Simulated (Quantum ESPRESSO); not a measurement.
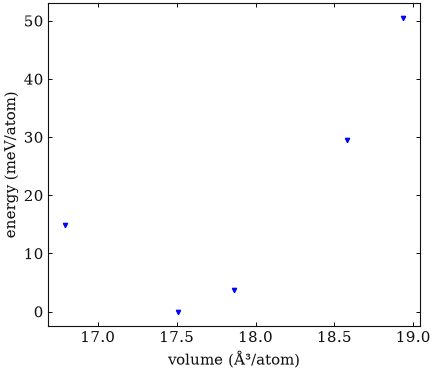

The figure shows the energy against volume for MoS₂, space group P6_3/mmc (No. 194).

Cell as given: a = 3.169 Å, b = 3.169 Å, c = 12.324 Å, α = 90.00°, β = 90.00°, γ = 120.00°; 6 atoms.

How it was computed, with Quantum ESPRESSO 7.5: plane-wave DFT, no spin polarisation; energies at scaled volumes of the given cell, shape and fractions fixed, counted from the fit's minimum, third-order Birch-Murnaghan fit. Level: PBEsol.

- k mesh: 10×10×3
- occupations: Fermi–Dirac
- smearing width: 0.05 eV
- potentials: GBRV 1.5 PBEsol
- wave cutoff: 612.3 eV
- density cutoff: 4898 eV

The points at volume 17.15 Å³/atom and 18.22 Å³/atom are left out of the plot. What values does the calculation give there?

```tsv
volume (Å³/atom)	energy (meV/atom)
17.15	3.49
18.22	13.74
```

Limits of the calculation: the atomic fractions, and in a volume scan the shape, are frozen while scaling, which makes layered, chain and framework solids too stiff.

Run time: the PBEsol equation of state behind this (6 atoms in its input) needed 5.9 min (wall time) on 2 MPI ranks of Arm Neoverse V1. Command: `OMP_NUM_THREADS=1 mpirun -n 2 pw.x -nk 2 -in pw.in > pw.out`. The host was shared with other jobs.
